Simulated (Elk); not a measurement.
The coordinates of a crystal:

```
Er
1.0
     4.95969    0.00000    0.00000
     0.00000    4.95969    0.00000
     0.00000    0.00000    4.95969
Er
4
Direct
  0.00000 0.00000 0.00000
  0.00000 0.50000 0.50000
  0.50000 0.00000 0.50000
  0.50000 0.50000 0.00000
```

Work out the structure from the coordinates.

Answer. The element is erbium. Space group: Fm-3m (No. 225). Lattice: face-centred cubic. Structure type: face-centred cubic (Cu type). The cell holds four atoms. Each Er has twelve Er in a cuboctahedral arrangement at 3.51 Å. The bonds build a three-dimensional framework.

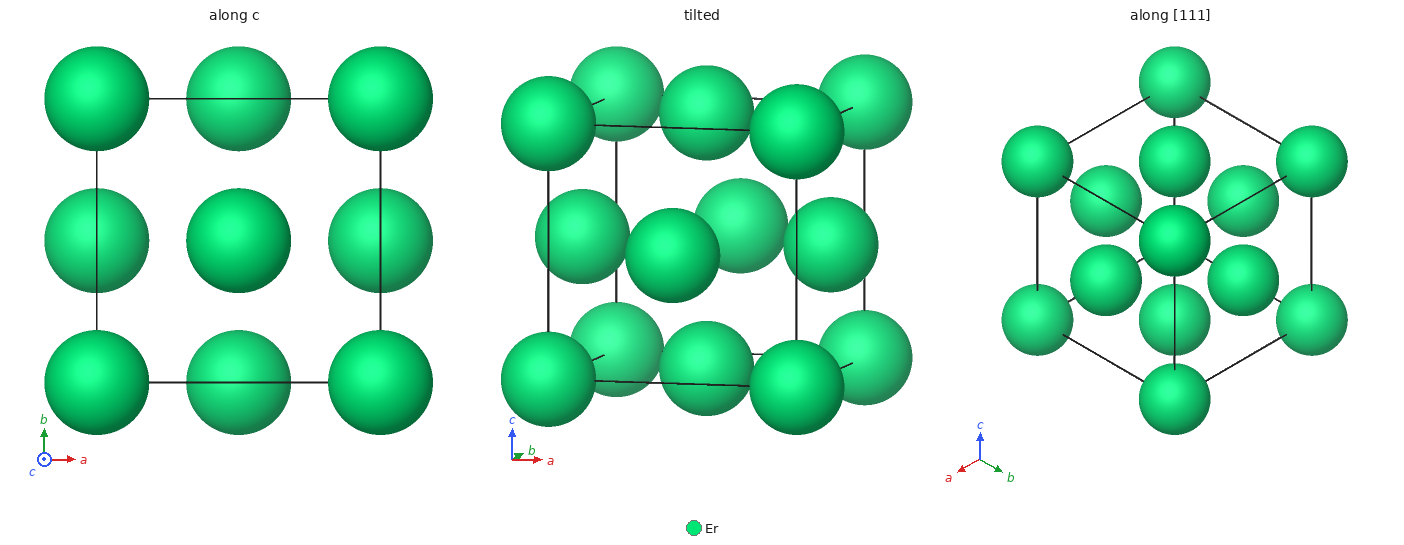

Drawn in the spheres-only manner and seen along the c axis, slightly off an axis and along [111]. Thin lines show the conventional unit cell, with boundary atoms drawn in all their periodic places.

The model was built from a structure listed in the Materials Project. Earlier steps of the study may have refined or changed the cell and positions. Elk was used for an electronic-structure calculation on it.

Run time: the Elk run behind this took 2.6 min on one thread (processor not recorded). Command: `OMP_NUM_THREADS=1 elk`.
